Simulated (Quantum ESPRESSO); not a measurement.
**AgCl: geometry relaxation**

- system: AgCl (2 atoms in the cell)
- method: Kohn-Sham DFT of a periodic cell, BLYP, GBRV 1.5 PBE, no spin polarisation (Quantum ESPRESSO 7.5)

The structure derives from a Materials Project entry.

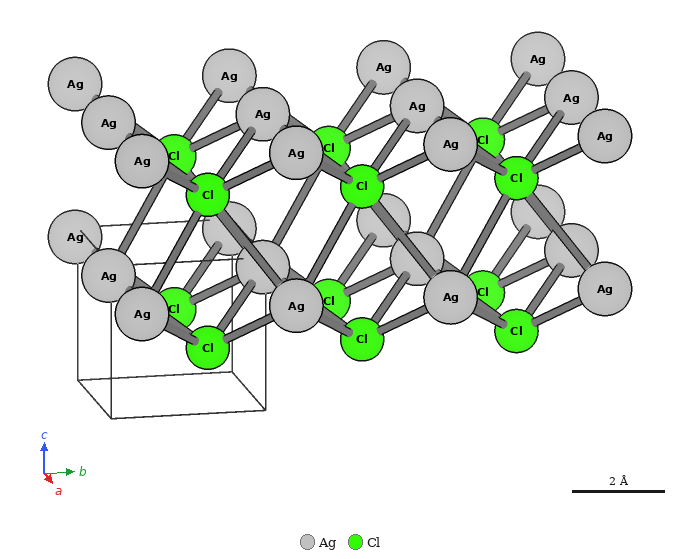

Figure 1. The structure as given in the input (ball-and-stick view of the cell of the calculation, repeated 2 × 3 × 2, seen at an oblique angle). An atom can appear more than once, as a periodic image. Near neighbours in the periodic cell (some may lie outside the picture): Ag has 6 Cl at 2.43 to 3.13 Å; Cl has 6 Ag at 2.43 to 3.13 Å.

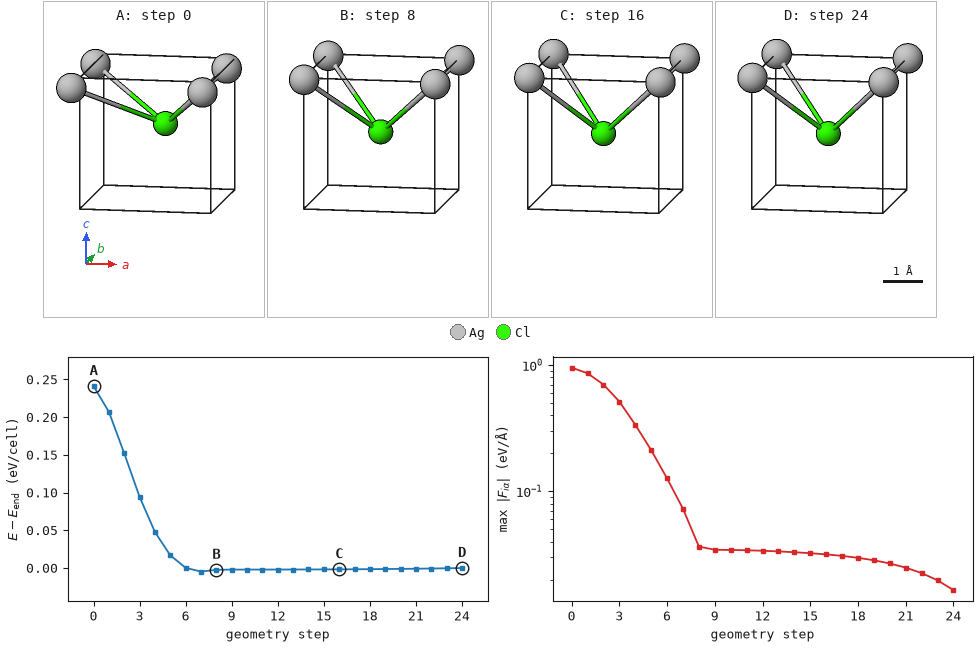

Figure 2. Frames of the relaxation (ball-and-stick view of the cell of the calculation, seen slightly off an axis) above the curves, on which the letters mark them (steps are counted from 0).

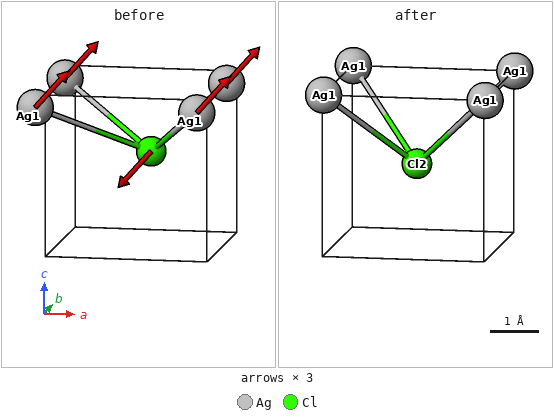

Figure 3. Before (left) and after (right) the relaxation, at one scale (ball-and-stick view of the cell of the calculation, seen slightly off an axis). The red arrows give the displacements, magnified 3 times. After 24 geometry steps the energy has fallen by 0.241 eV per cell of the calculation. The largest force component goes from 0.96 to 0.017 eV/Å. The largest moves, 0.36 Å, are those of Ag1 and Cl2. Largest moves by element: Ag 0.36 Å, Cl 0.36 Å. The cell doesn't change. Among the contacts that change: Ag1–Cl2 3.568 → 2.943 Å. Among the angles that change: Cl2–Ag1–Cl2 154.0° → 178.6°, Ag1–Cl2–Ag1 154.0° → 178.6°, Cl2–Ag1–Cl2 154.1° → 178.4°. The space group (tolerance 0.01 Å) goes from P1 (No. 1) to Pm (No. 6). (Atoms are counted from 1 in the order of the input.)

These pictures come from the run below.

**Input**
```python
import numpy as np
from ase.calculators.espresso import Espresso, EspressoProfile
from ase.io import read

atoms = read('POSCAR')

input_data = {
    'control': {'calculation': 'scf', 'prefix': 'pwscf', 'outdir': './tmp', 'tprnfor': True, 'tstress': True, 'disk_io': 'low'},
    'system': {'ecutwfc': 45.0, 'ecutrho': 360.0, 'nbnd': 20, 'input_dft': 'blyp', 'occupations': 'smearing', 'smearing': 'mv', 'degauss': 0.01469973},
    'electrons': {'conv_thr': 4e-10, 'electron_maxstep': 120, 'mixing_beta': 0.5},
}
pseudopotentials = {'Cl': 'cl_pbe_v1.4.uspp.F.UPF', 'Ag': 'ag_pbe_v1.4.uspp.F.UPF'}
profile = EspressoProfile(command='pw.x', pseudo_dir='pseudo')
dft = Espresso(profile=profile, input_data=input_data, pseudopotentials=pseudopotentials, kpts=(4, 4, 4), koffset=(0, 0, 0))
atoms.calc = dft

from ase.optimize import FIRE
done = FIRE(atoms, trajectory='opt.traj').run(fmax=0.02, steps=30)
print('converged', done)
print(f'energy {atoms.get_potential_energy():.8f} eV')
print('forces (eV/A)')
print(np.round(atoms.get_forces(), 6))
print('stress (eV/A^3, Voigt)')
print(np.round(atoms.get_stress(), 8))
print(f'Fermi level {dft.get_fermi_level():.4f} eV')
```

**File POSCAR**
```
AgCl
1.0
    3.4339730000      0.0000000000      0.0000000000
    0.0000000000      3.4339730000      0.0000000000
    0.0000000000      0.0000000000      3.4339730000
Ag Cl
1 1
Direct
    0.9378834500      0.9959389100      0.9214866700
    0.5621165500      0.5040610900      0.5785133300
```

Launch command:
```bash
OMP_NUM_THREADS=1 python run.py
```

**Output**
```
Step          Energy          fmax
FIRE:    0    -4471.210389        1.303464
FIRE:    1    -4471.244519        1.177033
FIRE:    2    -4471.299580        0.961075
FIRE:    3    -4471.357267        0.710563
FIRE:    4    -4471.403859        0.475033
FIRE:    5    -4471.434712        0.287018
FIRE:    6    -4471.451289        0.156700
FIRE:    7    -4471.456211        0.078206
FIRE:    8    -4471.453959        0.038173
FIRE:    9    -4471.453607        0.035068
FIRE:   10    -4471.453594        0.034965
FIRE:   11    -4471.453570        0.034760
FIRE:   12    -4471.453534        0.034453
FIRE:   13    -4471.453486        0.034045
FIRE:   14    -4471.453427        0.033539
FIRE:   15    -4471.453355        0.032936
FIRE:   16    -4471.453273        0.032239
FIRE:   17    -4471.453169        0.031362
FIRE:   18    -4471.453039        0.030268
FIRE:   19    -4471.452873        0.028936
FIRE:   20    -4471.452678        0.027284
FIRE:   21    -4471.452445        0.025285
FIRE:   22    -4471.452174        0.022890
FIRE:   23    -4471.451866        0.020059
FIRE:   24    -4471.451535        0.016758
converged True
energy -4471.45153453 eV
forces (eV/A)
[[-0.016521 -0.002717  0.000721]
 [ 0.016521  0.002717 -0.000721]]
stress (eV/A^3, Voigt)
[-2.619963e-02 -2.635755e-02 -2.636214e-02  1.840000e-06  1.102000e-05
 -4.224000e-05]
Fermi level 9.2820 eV
```

**Trajectory as extended XYZ (Å, eV, eV/Å), 25 frames, from step=0 to step=24**
```
2
Lattice="3.4340 0.0000 0.0000 0.0000 3.4340 0.0000 0.0000 0.0000 3.4340" Properties=species:S:1:pos:R:3:forces:R:3 step=0 energy=-4471.21039
Ag    3.2207    3.4200    3.1644    0.9551   0.1334   0.8769
Cl    1.9303    1.7309    1.9866   -0.9551  -0.1334  -0.8769
2
Lattice="3.4340 0.0000 0.0000 0.0000 3.4340 0.0000 0.0000 0.0000 3.4340" Properties=species:S:1:pos:R:3:forces:R:3 step=1 energy=-4471.24452
Ag    3.2302    3.4214    3.1731    0.8619   0.1091   0.7942
Cl    1.9207    1.7296    1.9778   -0.8619  -0.1091  -0.7942
2
Lattice="3.4340 0.0000 0.0000 0.0000 3.4340 0.0000 0.0000 0.0000 3.4340" Properties=species:S:1:pos:R:3:forces:R:3 step=2 energy=-4471.29958
Ag    3.2484    3.4238    3.1898    0.7017   0.0726   0.6527
Cl    1.9026    1.7272    1.9611   -0.7017  -0.0726  -0.6527
2
Lattice="3.4340 0.0000 0.0000 0.0000 3.4340 0.0000 0.0000 0.0000 3.4340" Properties=species:S:1:pos:R:3:forces:R:3 step=3 energy=-4471.35727
Ag    3.2736    3.4269    3.2131    0.5147   0.0384   0.4883
Cl    1.8774    1.7241    1.9379   -0.5147  -0.0384  -0.4883
2
Lattice="3.4340 0.0000 0.0000 0.0000 3.4340 0.0000 0.0000 0.0000 3.4340" Properties=species:S:1:pos:R:3:forces:R:3 step=4 energy=-4471.40386
Ag    3.3039    3.4302    3.2413    0.3372   0.0144   0.3342
Cl    1.8471    1.7208    1.9097   -0.3372  -0.0144  -0.3342
2
Lattice="3.4340 0.0000 0.0000 0.0000 3.4340 0.0000 0.0000 0.0000 3.4340" Properties=species:S:1:pos:R:3:forces:R:3 step=5 energy=-4471.43471
Ag    3.3375    3.4335    3.2729    0.1932   0.0012   0.2123
Cl    1.8135    1.7175    1.8781   -0.1932  -0.0012  -0.2123
2
Lattice="3.4340 0.0000 0.0000 0.0000 3.4340 0.0000 0.0000 0.0000 3.4340" Properties=species:S:1:pos:R:3:forces:R:3 step=6 energy=-4471.45129
Ag    3.3727    3.4365    3.3069    0.0920  -0.0042   0.1268
Cl    1.7782    1.7145    1.8441   -0.0920   0.0042  -0.1268
2
Lattice="3.4340 0.0000 0.0000 0.0000 3.4340 0.0000 0.0000 0.0000 3.4340" Properties=species:S:1:pos:R:3:forces:R:3 step=7 energy=-4471.45621
Ag    3.4083    3.4390    3.3427    0.0280  -0.0055   0.0728
Cl    1.7427    1.7120    1.8082   -0.0280   0.0055  -0.0728
2
Lattice="3.4340 0.0000 0.0000 0.0000 3.4340 0.0000 0.0000 0.0000 3.4340" Properties=species:S:1:pos:R:3:forces:R:3 step=8 energy=-4471.45396
Ag    3.4458    3.4410    3.3843   -0.0094  -0.0056   0.0366
Cl    1.7051    1.7099    1.7667    0.0094   0.0056  -0.0366
2
Lattice="3.4340 0.0000 0.0000 0.0000 3.4340 0.0000 0.0000 0.0000 3.4340" Properties=species:S:1:pos:R:3:forces:R:3 step=9 energy=-4471.45361
Ag    3.4814    3.4420    3.4318   -0.0345  -0.0063   0.0017
Cl    1.6696    1.7089    1.7191    0.0345   0.0063  -0.0017
2
Lattice="3.4340 0.0000 0.0000 0.0000 3.4340 0.0000 0.0000 0.0000 3.4340" Properties=species:S:1:pos:R:3:forces:R:3 step=10 energy=-4471.45359
Ag    3.4812    3.4420    3.4318   -0.0344  -0.0063   0.0017
Cl    1.6697    1.7089    1.7191    0.0344   0.0063  -0.0017
2
Lattice="3.4340 0.0000 0.0000 0.0000 3.4340 0.0000 0.0000 0.0000 3.4340" Properties=species:S:1:pos:R:3:forces:R:3 step=11 energy=-4471.45357
Ag    3.4810    3.4420    3.4318   -0.0342  -0.0062   0.0017
Cl    1.6700    1.7090    1.7191    0.0342   0.0062  -0.0017
2
Lattice="3.4340 0.0000 0.0000 0.0000 3.4340 0.0000 0.0000 0.0000 3.4340" Properties=species:S:1:pos:R:3:forces:R:3 step=12 energy=-4471.45353
Ag    3.4806    3.4419    3.4319   -0.0339  -0.0062   0.0016
Cl    1.6704    1.7091    1.7191    0.0339   0.0062  -0.0016
2
Lattice="3.4340 0.0000 0.0000 0.0000 3.4340 0.0000 0.0000 0.0000 3.4340" Properties=species:S:1:pos:R:3:forces:R:3 step=13 energy=-4471.45349
Ag    3.4801    3.4418    3.4319   -0.0335  -0.0061   0.0016
Cl    1.6709    1.7091    1.7191    0.0335   0.0061  -0.0016
2
Lattice="3.4340 0.0000 0.0000 0.0000 3.4340 0.0000 0.0000 0.0000 3.4340" Properties=species:S:1:pos:R:3:forces:R:3 step=14 energy=-4471.45343
Ag    3.4795    3.4417    3.4319   -0.0330  -0.0060   0.0016
Cl    1.6715    1.7093    1.7190    0.0330   0.0060  -0.0016
2
Lattice="3.4340 0.0000 0.0000 0.0000 3.4340 0.0000 0.0000 0.0000 3.4340" Properties=species:S:1:pos:R:3:forces:R:3 step=15 energy=-4471.45335
Ag    3.4787    3.4416    3.4320   -0.0324  -0.0058   0.0016
Cl    1.6722    1.7094    1.7190    0.0324   0.0058  -0.0016
2
Lattice="3.4340 0.0000 0.0000 0.0000 3.4340 0.0000 0.0000 0.0000 3.4340" Properties=species:S:1:pos:R:3:forces:R:3 step=16 energy=-4471.45327
Ag    3.4779    3.4414    3.4320   -0.0317  -0.0057   0.0015
Cl    1.6731    1.7095    1.7190    0.0317   0.0057  -0.0015
2
Lattice="3.4340 0.0000 0.0000 0.0000 3.4340 0.0000 0.0000 0.0000 3.4340" Properties=species:S:1:pos:R:3:forces:R:3 step=17 energy=-4471.45317
Ag    3.4768    3.4412    3.4321   -0.0308  -0.0055   0.0015
Cl    1.6742    1.7097    1.7189    0.0308   0.0055  -0.0015
2
Lattice="3.4340 0.0000 0.0000 0.0000 3.4340 0.0000 0.0000 0.0000 3.4340" Properties=species:S:1:pos:R:3:forces:R:3 step=18 energy=-4471.45304
Ag    3.4754    3.4410    3.4321   -0.0298  -0.0053   0.0014
Cl    1.6755    1.7100    1.7188    0.0298   0.0053  -0.0014
2
Lattice="3.4340 0.0000 0.0000 0.0000 3.4340 0.0000 0.0000 0.0000 3.4340" Properties=species:S:1:pos:R:3:forces:R:3 step=19 energy=-4471.45287
Ag    3.4737    3.4407    3.4322   -0.0285  -0.0050   0.0013
Cl    1.6772    1.7103    1.7188    0.0285   0.0050  -0.0013
2
Lattice="3.4340 0.0000 0.0000 0.0000 3.4340 0.0000 0.0000 0.0000 3.4340" Properties=species:S:1:pos:R:3:forces:R:3 step=20 energy=-4471.45268
Ag    3.4716    3.4403    3.4323   -0.0269  -0.0047   0.0012
Cl    1.6793    1.7107    1.7187    0.0269   0.0047  -0.0012
2
Lattice="3.4340 0.0000 0.0000 0.0000 3.4340 0.0000 0.0000 0.0000 3.4340" Properties=species:S:1:pos:R:3:forces:R:3 step=21 energy=-4471.45244
Ag    3.4691    3.4398    3.4324   -0.0249  -0.0043   0.0011
Cl    1.6819    1.7111    1.7185    0.0249   0.0043  -0.0011
2
Lattice="3.4340 0.0000 0.0000 0.0000 3.4340 0.0000 0.0000 0.0000 3.4340" Properties=species:S:1:pos:R:3:forces:R:3 step=22 energy=-4471.45217
Ag    3.4660    3.4393    3.4326   -0.0225  -0.0038   0.0010
Cl    1.6850    1.7117    1.7184    0.0225   0.0038  -0.0010
2
Lattice="3.4340 0.0000 0.0000 0.0000 3.4340 0.0000 0.0000 0.0000 3.4340" Properties=species:S:1:pos:R:3:forces:R:3 step=23 energy=-4471.45187
Ag    3.4623    3.4386    3.4327   -0.0198  -0.0033   0.0009
Cl    1.6887    1.7123    1.7182    0.0198   0.0033  -0.0009
2
Lattice="3.4340 0.0000 0.0000 0.0000 3.4340 0.0000 0.0000 0.0000 3.4340" Properties=species:S:1:pos:R:3:forces:R:3 step=24 energy=-4471.45154
Ag    3.4579    3.4379    3.4329   -0.0165  -0.0027   0.0007
Cl    1.6931    1.7131    1.7180    0.0165   0.0027  -0.0007
```

**Results in brief**

```json
{"quantity": "outcome", "value": "converged"}
{"quantity": "space group (tolerance 0.01 Å)", "value": "P1 (1) → Pm (6)"}
{"quantity": "electrons treated", "value": "26"}
{"quantity": "free energy", "value": "−4471.4519 eV"}
{"quantity": "Fermi energy", "value": "9.282 eV"}
{"quantity": "gap on the k-point mesh", "value": "0.63 eV"}
{"quantity": "pressure", "value": "4.21 GPa"}
{"quantity": "final volume", "value": "40.49 Å³"}
{"quantity": "largest force (length of the vector) at the end", "value": "0.017 eV/Å"}
{"quantity": "final cell", "value": "a = 3.434 Å, b = 3.434 Å, c = 3.434 Å, α = 90.00°, β = 90.00°, γ = 90.00°"}
{"quantity": "hardware", "value": "1 thread of AMD EPYC (Zen 4), 16 GiB of memory available, shared host"}
{"quantity": "wall time", "value": "5.4 min"}
{"quantity": "peak memory", "value": "0.16 GiB"}
```

**Notes**

Further notes kept with the run: potentials made for another functional; negative rho. Points of doubt noted for this run: coarse mesh; potentials made for another functional.
